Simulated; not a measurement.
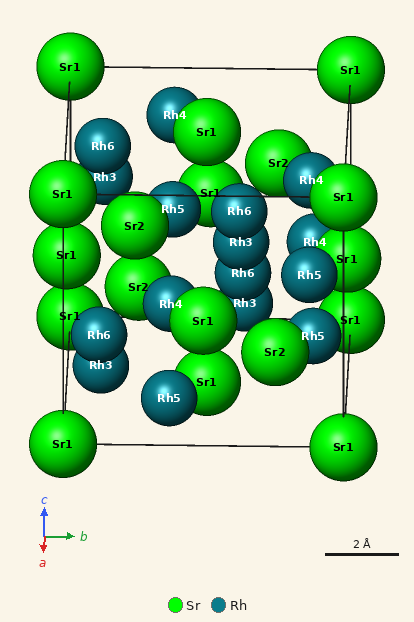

**Figure 1.** The structure as given in the input (spheres-only view of the cell 4 times as large as that of the calculation, set on its symmetry axes, seen at an oblique angle; atoms are numbered from 1 in the order of the input).

# Geometry relaxation of SrRh2 (part 1 of 2)

- system: SrRh2 (Fd-3m, 6 atoms in the cell)
- method: DFT, PBE, plane waves, PAW, no spin polarisation

The structure derives from an entry of the Crystallography Open Database. Figures and captions count atoms from 1; the log counts them from 0 in places.

## What the program printed
```
Warning: basis.ecutwfc = 350 eV is below the records' recommended 420 eV, and the density's cutoff is lower with it unless basis.ecutrho_ratio is high enough to keep the records' density cutoff: compare with a run at a higher cutoff
The last accepted step is kept in [file] (removed where the run ends without a failure and the disk answers)
Engine: dft, aarch64-unknown-linux-gnu
Pseudopotentials: kind: paw
Pseudopotential: Sr, paw, valence charge 10, recommended cutoff 420 eV (normal), Sr.paw
Pseudopotential: Rh, paw, valence charge 17, recommended cutoff 420 eV (normal), Rh.paw
Functional definition: PBE
  parameter kappa = 0.804
  parameter beta = 0.06672455060314922
  exchange = pbe_x(kappa = kappa, mu = beta*pi^2/3)
  correlation = pbe_c(beta = beta)
Crystal: 6 atoms, lattice volume = 113.911 Å³
Basis set: ecut = 350 eV, 1687 PW (Γ), exchange–correlation on 72×72×72 points (8 copies of the dense FFT grid, shifted against one another)
Bands: 53, of which v1, the nominal top of the filled ones, is band 44 counted from 1 (43 counted from 0)
Symmetry: 48 space group operations
Space group: Fd-3m (ITA 227), of the structure as read, at distance tolerance 4.8e-5 Å
k-points: 29 of 512
Non-local potential: Sr, projectors of the file, l = 0: 3, l = 1: 2, l = 2: 2
Non-local potential: Rh, projectors of the file, l = 0: 3, l = 1: 2, l = 2: 2, l = 3: 1
PAW form: soft (Blöchl's): semilocal exchange-correlation on the pseudo side does not see the compensation charge
PAW one-centre angular grid: Sr, 110 points (default); XC on 64 Gauss nodes
PAW one-centre angular grid: Rh, 590 points (default); XC on 64 Gauss nodes
Initial density: superposition of atomic densities (neutral atoms: chi_scale 0, normalization atom), corrected by the library's trained network
Initial wavefunctions: pseudopotential atomic-orbital guess
Functional: x = pbe(κ = 0.804, μ = 0.2195149727645171), c = pbe(β = 0.06672455060314922)
SCF iter   1: F=—  HF=-32701.368803 eV  |F-HF|=—  |Δ(HF+E_count)|=         —  Δρ=1.56e-2  dr2=1.67e-1  ethr=1.77e-3  ⟨swp⟩=7.7  Hψ=6254  notcnv=0
preconditioner: auto → Resta (q_TF=auto, 2.613 Å⁻¹)  ε∞=11.1  [insulator: Δε(μ)=0.011 eV  Ē_g=7.909 eV  σ=0.010 eV  W_gap=0.64  n_scr=26 (ndim 8)  ℏωp=25.1 eV  f_vac=0.000  D(μ)=27.48/eV (n_scr^D=536)  ε∞_Penn≈11.1]
SCF iter   2: F=—  HF=-32701.354014 eV  |F-HF|=—  |Δ(HF+E_count)|=   1.48e-2  S|Δr|=    0.00e0  Δρ=6.70e-3  dr2=1.93e-2  ethr=1.90e-4  ⟨swp⟩=2.1  Hψ=2001  notcnv=0  defer=88
SCF iter   3: F=—  HF=-32701.352679 eV  |F-HF|=—  |Δ(HF+E_count)|=   1.33e-3  S|Δr|=    0.00e0  Δρ=1.33e-3  dr2=7.11e-4  ethr=2.19e-5  ⟨swp⟩=2.0  Hψ=2081  notcnv=0  defer=88
SCF iter   4: F=—  HF=-32701.352735 eV  |F-HF|=—  |Δ(HF+E_count)|=   5.55e-5  S|Δr|=    0.00e0  Δρ=1.81e-4  dr2=1.04e-5  ethr=8.08e-7  ⟨swp⟩=2.5  Hψ=2186  notcnv=0  defer=88
SCF iter   5: F=—  HF=-32701.352743 eV  |F-HF|=—  |Δ(HF+E_count)|=   8.27e-6  S|Δr|=    0.00e0  Δρ=2.61e-5  dr2=6.55e-7  ethr=1.18e-8  ⟨swp⟩=2.1  Hψ=2595  notcnv=0  defer=88
SCF iter   6: F=-32701.352743 eV  HF=-32701.352743 eV  |F-HF|=1.67e-10  |Δ(HF+E_count)|=   9.82e-8  S|Δr|=    0.00e0  Δρ=3.22e-6  dr2=9.42e-9  ethr=1.14e-10  ⟨swp⟩=10.2  Hψ=6510  notcnv=0
SCF 1 converged in 6 iterations: F = -32701.352743 eV  dr2 = 9.42e-9
  greatest PAW one-centre occupation: 1.000 electrons in one spin orbital (limit 2), on the Rh atom at site 5 (counted from 0), in its partial waves of l = 0
relax step   1: F+E_penalty+E_count = -32701.35274304 eV  Δ(F+E_penalty+E_count) = +0.000e0 eV  max|allowed force component| = 1.397e-18 eV/Å  Δτ_max = 0.0000 Å  P = +2.456 GPa  Ω = 113.911 Å³  (6 SCF iters, dr2 threshold 1.00e-7 eV, accepted)
Crystal: 6 atoms, lattice volume = 118.650 Å³
Basis set: ecut = 350 eV, 1807 PW (Γ), exchange–correlation on 72×72×72 points (8 copies of the dense FFT grid, shifted against one another)
Initial density: handed on by an earlier stage of this run
Initial wavefunctions: those handed on with the density
iter 1 solved again at ethr=1.71e-4 eV; its pass at ethr=3.10e-3 eV (dr2=1.51e-1 eV) is discarded
SCF iter   1: F=—  HF=-32701.353997 eV  |F-HF|=—  |Δ(HF+E_count)|=         —  Δρ=7.99e-3  dr2=1.51e-1  ethr=1.71e-4  ⟨swp⟩=1.1  Hψ=6459  notcnv=0
preconditioner: auto → Resta (q_TF=auto, 2.596 Å⁻¹)  ε∞=11.0  [insulator: Δε(μ)=0.011 eV  Ē_g=7.774 eV  σ=0.010 eV  W_gap=0.63  n_scr=26 (ndim 8)  ℏωp=24.6 eV  f_vac=0.000  D(μ)=28.42/eV (n_scr^D=536)  ε∞_Penn≈11.0]
SCF iter   2: F=—  HF=-32701.333098 eV  |F-HF|=—  |Δ(HF+E_count)|=   2.09e-2  S|Δr|=    0.00e0  Δρ=3.25e-3  dr2=3.17e-2  ethr=1.71e-4  ⟨swp⟩=2.0  Hψ=1808  notcnv=0
SCF iter   3: F=—  HF=-32701.327569 eV  |F-HF|=—  |Δ(HF+E_count)|=   5.53e-3  S|Δr|=    0.00e0  Δρ=8.40e-4  dr2=1.45e-3  ethr=3.60e-5  ⟨swp⟩=3.0  Hψ=2452  notcnv=0
SCF iter   4: F=—  HF=-32701.327129 eV  |F-HF|=—  |Δ(HF+E_count)|=   4.40e-4  S|Δr|=    0.00e0  Δρ=2.02e-4  dr2=8.29e-5  ethr=1.65e-6  ⟨swp⟩=2.5  Hψ=2384  notcnv=0
SCF iter   5: F=—  HF=-32701.327114 eV  |F-HF|=—  |Δ(HF+E_count)|=   1.41e-5  S|Δr|=    0.00e0  Δρ=7.50e-5  dr2=7.68e-6  ethr=9.42e-8  ⟨swp⟩=2.0  Hψ=2033  notcnv=0
SCF iter   6: F=-32701.327114 eV  HF=-32701.327114 eV  |F-HF|=9.01e-9  |Δ(HF+E_count)|=   6.07e-7  S|Δr|=    0.00e0  Δρ=9.31e-6  dr2=9.18e-8  ethr=6.82e-10  ⟨swp⟩=5.2  Hψ=6876  notcnv=0
SCF 2 converged in 6 iterations: F = -32701.327114 eV  dr2 = 9.18e-8
relax step   2: F+E_penalty+E_count = -32701.32711377 eV  Δ(F+E_penalty+E_count) = +2.563e-2 eV  max|allowed force component| = 1.079e-17 eV/Å  Δτ_max = 0.0000 Å  P = -2.505 GPa  Ω = 118.650 Å³  energy of the carried Pulay correction = -2.276e-2 eV  (6 SCF iters, dr2 threshold 6.00e-7 eV, rejected (line search))
Crystal: 6 atoms, lattice volume = 116.209 Å³
Basis set: ecut = 350 eV, 1759 PW (Γ), exchange–correlation on 72×72×72 points (8 copies of the dense FFT grid, shifted against one another)
iter 1 solved again at ethr=5.12e-5 eV; its pass at ethr=3.10e-3 eV (dr2=4.51e-2 eV) is discarded
SCF iter   1: F=—  HF=-32701.365487 eV  |F-HF|=—  |Δ(HF+E_count)|=         —  Δρ=4.35e-3  dr2=4.20e-2  ethr=5.12e-5  ⟨swp⟩=1.9  Hψ=6333  notcnv=0
preconditioner: auto → Kerker (q_TF=auto, 2.605 Å⁻¹)  [metal: Δε(μ)=0.011 eV  Ē_g=7.814 eV  σ=0.010 eV  W_gap=0.40  n_scr=26 (ndim 8)  ℏωp=24.8 eV  f_vac=0.000  D(μ)=29.74/eV (n_scr^D=608)]
SCF iter   2: F=—  HF=-32701.360564 eV  |F-HF|=—  |Δ(HF+E_count)|=   4.92e-3  S|Δr|=    0.00e0  Δρ=1.96e-3  dr2=1.11e-2  ethr=4.78e-5  ⟨swp⟩=2.0  Hψ=1775  notcnv=0
preconditioner: auto → Resta (q_TF=auto, 2.605 Å⁻¹)  ε∞=11.1  [insulator: Δε(μ)=0.010 eV  Ē_g=7.815 eV  σ=0.010 eV  W_gap=0.60  n_scr=26 (ndim 8)  ℏωp=24.8 eV  f_vac=0.000  D(μ)=26.38/eV (n_scr^D=530)  ε∞_Penn≈11.1]
SCF iter   3: F=—  HF=-32701.358687 eV  |F-HF|=—  |Δ(HF+E_count)|=   1.88e-3  S|Δr|=    0.00e0  Δρ=4.45e-4  dr2=6.31e-4  ethr=1.27e-5  ⟨swp⟩=3.0  Hψ=2400  notcnv=0
SCF iter   4: F=—  HF=-32701.358513 eV  |F-HF|=—  |Δ(HF+E_count)|=   1.74e-4  S|Δr|=    0.00e0  Δρ=1.03e-4  dr2=1.73e-5  ethr=7.17e-7  ⟨swp⟩=2.0  Hψ=2003  notcnv=0
SCF iter   5: F=—  HF=-32701.358520 eV  |F-HF|=—  |Δ(HF+E_count)|=   6.76e-6  S|Δr|=    0.00e0  Δρ=2.60e-5  dr2=6.62e-7  ethr=1.97e-8  ⟨swp⟩=2.0  Hψ=2012  notcnv=0
SCF iter   6: F=—  HF=-32701.358522 eV  |F-HF|=—  |Δ(HF+E_count)|=   1.61e-6  S|Δr|=    0.00e0  Δρ=5.91e-6  dr2=3.47e-8  ethr=7.52e-10  ⟨swp⟩=2.4  Hψ=2389  notcnv=0
SCF iter   7: F=—  HF=-32701.358522 eV  |F-HF|=—  |Δ(HF+E_count)|=   1.60e-8  S|Δr|=    0.00e0  Δρ=1.24e-6  dr2=1.15e-9  ethr=3.94e-11  ⟨swp⟩=2.1  Hψ=2216  notcnv=0
SCF iter   8: F=—  HF=-32701.358522 eV  |F-HF|=—  |Δ(HF+E_count)|=  7.20e-10  S|Δr|=    0.00e0  Δρ=4.81e-7  dr2=2.50e-10  ethr=1.31e-12  ⟨swp⟩=2.1  Hψ=2345  notcnv=0
SCF iter   9: F=-32701.358522 eV  HF=-32701.358522 eV  |F-HF|=1.46e-11  |Δ(HF+E_count)|=  7.28e-12  S|Δr|=    0.00e0  Δρ=7.25e-8  dr2=5.88e-12  ethr=1.00e-12  ⟨swp⟩=5.0  Hψ=5162  notcnv=0
SCF 3 converged in 9 iterations: F = -32701.358522 eV  dr2 = 5.88e-12
relax step   3: F+E_penalty+E_count = -32701.35852165 eV  Δ(F+E_penalty+E_count) = -5.779e-3 eV  max|allowed force component| = 1.089e-17 eV/Å  Δτ_max = 0.0000 Å  P = -0.058 GPa  Ω = 116.209 Å³  energy of the carried Pulay correction = -1.115e-2 eV  (9 SCF iters, accepted)
Crystal: 6 atoms, lattice volume = 116.154 Å³
iter 1 solved again at ethr=1.97e-8 eV; its pass at ethr=3.10e-3 eV (dr2=1.73e-5 eV) is discarded
SCF iter   1: F=—  HF=-32701.358796 eV  |F-HF|=—  |Δ(HF+E_count)|=         —  Δρ=9.28e-5  dr2=1.98e-5  ethr=1.97e-8  ⟨swp⟩=2.0  Hψ=6163  notcnv=0
preconditioner: auto → Resta (q_TF=auto, 2.605 Å⁻¹)  ε∞=11.1  [insulator: Δε(μ)=0.013 eV  Ē_g=7.823 eV  σ=0.010 eV  W_gap=0.68  n_scr=26 (ndim 8)  ℏωp=24.8 eV  f_vac=0.000  D(μ)=24.79/eV (n_scr^D=458)  ε∞_Penn≈11.1]
SCF iter   2: F=—  HF=-32701.358788 eV  |F-HF|=—  |Δ(HF+E_count)|=   8.08e-6  S|Δr|=    0.00e0  Δρ=3.80e-5  dr2=4.19e-6  ethr=1.97e-8  ⟨swp⟩=1.1  Hψ=1539  notcnv=0
SCF iter   3: F=—  HF=-32701.358792 eV  |F-HF|=—  |Δ(HF+E_count)|=   4.11e-6  S|Δr|=    0.00e0  Δρ=9.21e-6  dr2=2.15e-7  ethr=4.76e-9  ⟨swp⟩=2.0  Hψ=1783  notcnv=0
SCF iter   4: F=-32701.358792 eV  HF=-32701.358792 eV  |F-HF|=1.64e-9  |Δ(HF+E_count)|=   5.77e-8  S|Δr|=    0.00e0  Δρ=1.88e-6  dr2=4.77e-9  ethr=9.58e-12  ⟨swp⟩=4.0  Hψ=6697  notcnv=0
SCF 4 converged in 4 iterations: F = -32701.358792 eV  dr2 = 4.77e-9
  greatest PAW one-centre occupation: 1.000 electrons in one spin orbital (limit 2), on the Rh atom at site 3 (counted from 0), in its partial waves of l = 0
relax step   4: F+E_penalty+E_count = -32701.35879174 eV  Δ(F+E_penalty+E_count) = -2.701e-4 eV  max|allowed force component| = 1.041e-17 eV/Å  Δτ_max = 0.0000 Å  P = -0.001 GPa  Ω = 116.154 Å³  energy of the carried Pulay correction = -1.089e-2 eV  (4 SCF iters, dr2 threshold 8.43e-9 eV, accepted)
Initial wavefunctions: pseudopotential atomic-orbital guess (no wavefunctions were taken with the density)
iter 1 solved again at ethr=1.76e-6 eV; its pass at ethr=3.10e-3 eV (dr2=1.55e-3 eV) is discarded
SCF iter   1: F=—  HF=-32701.366249 eV  |F-HF|=—  |Δ(HF+E_count)|=         —  Δρ=1.04e-3  dr2=5.61e-5  ethr=1.76e-6  ⟨swp⟩=3.2  Hψ=10178  notcnv=0
preconditioner: auto → Resta (q_TF=auto, 2.605 Å⁻¹)  ε∞=11.1  [insulator: Δε(μ)=0.013 eV  Ē_g=7.823 eV  σ=0.010 eV  W_gap=0.68  n_scr=26 (ndim 8)  ℏωp=24.8 eV  f_vac=0.000  D(μ)=24.80/eV (n_scr^D=458)  ε∞_Penn≈11.1]
SCF iter   2: F=—  HF=-32701.370198 eV  |F-HF|=—  |Δ(HF+E_count)|=   3.95e-3  S|Δr|=    0.00e0  Δρ=5.25e-4  dr2=1.06e-5  ethr=6.37e-8  ⟨swp⟩=2.2  Hψ=2236  notcnv=0
SCF iter   3: F=—  HF=-32701.371495 eV  |F-HF|=—  |Δ(HF+E_count)|=   1.30e-3  S|Δr|=    0.00e0  Δρ=9.97e-5  dr2=5.73e-7  ethr=1.21e-8  ⟨swp⟩=2.1  Hψ=2376  notcnv=0
SCF iter   4: F=—  HF=-32701.371538 eV  |F-HF|=—  |Δ(HF+E_count)|=   4.31e-5  S|Δr|=    0.00e0  Δρ=3.59e-6  dr2=1.45e-8  ethr=6.51e-10  ⟨swp⟩=2.6  Hψ=2757  notcnv=0
SCF iter   5: F=—  HF=-32701.371538 eV  |F-HF|=—  |Δ(HF+E_count)|=   2.66e-8  S|Δr|=    0.00e0  Δρ=6.74e-7  dr2=1.18e-9  ethr=1.64e-11  ⟨swp⟩=2.0  Hψ=1777  notcnv=0
SCF iter   6: F=-32701.371538 eV  HF=-32701.371538 eV  |F-HF|=1.09e-11  |Δ(HF+E_count)|=  4.26e-10  S|Δr|=    0.00e0  Δρ=1.68e-7  dr2=2.95e-11  ethr=1.00e-12  ⟨swp⟩=3.9  Hψ=6170  notcnv=0
SCF 5 converged in 6 iterations: F = -32701.371538 eV  dr2 = 2.95e-11
relax step   5: F+E_penalty+E_count = -32701.37153819 eV  Δ(F+E_penalty+E_count) = -1.275e-2 eV  max|allowed force component| = 1.099e-17 eV/Å  Δτ_max = 0.0000 Å  P = +0.228 GPa  Ω = 116.154 Å³  stress off target by 2.28e-1 GPa  SCF on the basis re-selected at this cell (its energy is not comparable with the rows above)  (6 SCF iters)
basis re-selected at this cell: Δ(F+E_penalty+E_count) = -1.275e-2 eV, ΔP = +0.230 GPa vs the last step (what re-selecting the basis moved, of the pressure what is left beyond the Pulay correction that the steps carried, after the strain that the cell walked since its last selection, with what the two solves' SCF thresholds leave and, on support functions, any second-order correction that the steps lacked; it is no measure of the basis error at this ecutwfc). This SCF's stress stands 2.28e-1 GPa from its target on what of the cell is left free (relax.cell.stress_tol is 5.00e-2 GPa) and its largest allowed force component is 1.10e-17 eV/Å (relax.f_tol is 5.00e-3 eV/Å): not within both, so this SCF does not close the relaxation
Crystal: 6 atoms, lattice volume = 116.372 Å³
iter 1 solved again at ethr=3.16e-7 eV; its pass at ethr=3.10e-3 eV (dr2=2.78e-4 eV) is discarded
SCF iter   1: F=—  HF=-32701.370710 eV  |F-HF|=—  |Δ(HF+E_count)|=         —  Δρ=3.74e-4  dr2=3.21e-4  ethr=3.16e-7  ⟨swp⟩=2.0  Hψ=6153  notcnv=0
preconditioner: auto → Resta (q_TF=auto, 2.604 Å⁻¹)  ε∞=11.1  [insulator: Δε(μ)=0.013 eV  Ē_g=7.817 eV  σ=0.010 eV  W_gap=0.68  n_scr=26 (ndim 8)  ℏωp=24.8 eV  f_vac=0.000  D(μ)=24.70/eV (n_scr^D=458)  ε∞_Penn≈11.1]
SCF iter   2: F=—  HF=-32701.370672 eV  |F-HF|=—  |Δ(HF+E_count)|=   3.82e-5  S|Δr|=    0.00e0  Δρ=1.51e-4  dr2=6.65e-5  ethr=3.16e-7  ⟨swp⟩=1.2  Hψ=1542  notcnv=0
SCF iter   3: F=—  HF=-32701.370652 eV  |F-HF|=—  |Δ(HF+E_count)|=   1.97e-5  S|Δr|=    0.00e0  Δρ=3.76e-5  dr2=3.51e-6  ethr=7.56e-8  ⟨swp⟩=2.0  Hψ=1785  notcnv=0
SCF iter   4: F=-32701.370651 eV  HF=-32701.370651 eV  |F-HF|=2.72e-8  |Δ(HF+E_count)|=   9.43e-7  S|Δr|=    0.00e0  Δρ=7.51e-6  dr2=7.75e-8  ethr=1.48e-10  ⟨swp⟩=5.0  Hψ=7466  notcnv=0
SCF 6 converged in 4 iterations: F = -32701.370651 eV  dr2 = 7.75e-8
relax step   6: F+E_penalty+E_count = -32701.37065121 eV  Δ(F+E_penalty+E_count) = +8.870e-4 eV  max|allowed force component| = 1.089e-17 eV/Å  Δτ_max = 0.0000 Å  P = +0.016 GPa  Ω = 116.372 Å³  energy of the carried Pulay correction = -1.053e-3 eV  (4 SCF iters, dr2 threshold 1.30e-7 eV, accepted)
iter 1 solved again at ethr=1.52e-6 eV; its pass at ethr=3.10e-3 eV (dr2=1.34e-3 eV) is discarded
SCF iter   1: F=—  HF=-32701.371726 eV  |F-HF|=—  |Δ(HF+E_count)|=         —  Δρ=2.53e-5  dr2=2.82e-7  ethr=1.52e-6  ⟨swp⟩=3.2  Hψ=10188  notcnv=0
eigensolver tolerance schedule: the retry pair's looser diagonalisation over-reported the residual by 4754.49 of it (diagonalisation noise at an unbounded share of the residual, at the tolerance the schedule requests for it); recorded, not acted on — ethr = c·dr2/N_el stays at c = 1.0e-1
preconditioner: auto → Resta (q_TF=auto, 2.604 Å⁻¹)  ε∞=11.1  [insulator: Δε(μ)=0.013 eV  Ē_g=7.816 eV  σ=0.010 eV  W_gap=0.68  n_scr=26 (ndim 8)  ℏωp=24.8 eV  f_vac=0.000  D(μ)=24.74/eV (n_scr^D=458)  ε∞_Penn≈11.1]
SCF iter   2: F=—  HF=-32701.371727 eV  |F-HF|=—  |Δ(HF+E_count)|=   9.25e-7  S|Δr|=    0.00e0  Δρ=1.32e-5  dr2=7.31e-8  ethr=3.20e-10  ⟨swp⟩=3.1  Hψ=3532  notcnv=0
SCF iter   3: F=—  HF=-32701.371727 eV  |F-HF|=—  |Δ(HF+E_count)|=   2.01e-9  S|Δr|=    0.00e0  Δρ=3.59e-6  dr2=1.17e-8  ethr=8.30e-11  ⟨swp⟩=1.0  Hψ=1563  notcnv=0
SCF iter   4: F=—  HF=-32701.371727 eV  |F-HF|=—  |Δ(HF+E_count)|=   1.16e-9  S|Δr|=    0.00e0  Δρ=7.53e-7  dr2=1.28e-9  ethr=1.33e-11  ⟨swp⟩=1.9  Hψ=2194  notcnv=0
SCF iter   5: F=-32701.371727 eV  HF=-32701.371727 eV  |F-HF|=7.28e-12  |Δ(HF+E_count)|=  9.46e-11  S|Δr|=    0.00e0  Δρ=1.75e-7  dr2=1.84e-11  ethr=1.00e-12  ⟨swp⟩=3.9  Hψ=6466  notcnv=0
SCF 7 converged in 5 iterations: F = -32701.371727 eV  dr2 = 1.84e-11
relax step   7: F+E_penalty+E_count = -32701.37172707 eV  Δ(F+E_penalty+E_count) = -1.076e-3 eV  max|allowed force component| = 1.031e-17 eV/Å  Δτ_max = 0.0000 Å  P = +0.026 GPa  Ω = 116.372 Å³  stress off target by 2.57e-2 GPa  SCF on the basis re-selected at this cell (its energy is not comparable with the rows above)  (5 SCF iters)
```

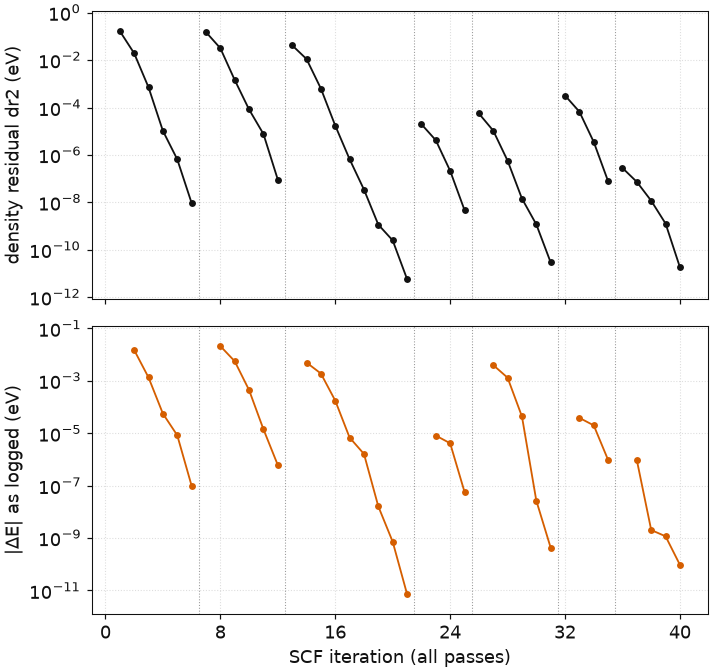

**Figure 2.** Convergence of the self-consistent field: density residual dr2 and size of the energy change against the SCF iteration. The dotted lines part the SCF passes of the relaxation: geometry steps, rejected trials and re-solves on a re-selected basis. The 7 passes take 4 to 9 iterations each, 40 in all.

Cost: the run behind this (6 atoms in its input) took 30 s of wall time on 2 threads of Arm Neoverse V1, with a peak memory of 0.43 GiB. Command: `dft run input.yaml --threads 2 --pin off --max-ram 5120MiB --backend cpu --events-out ev --progress --plain --runs-dir out`. The host was shared, and the program was a development build.
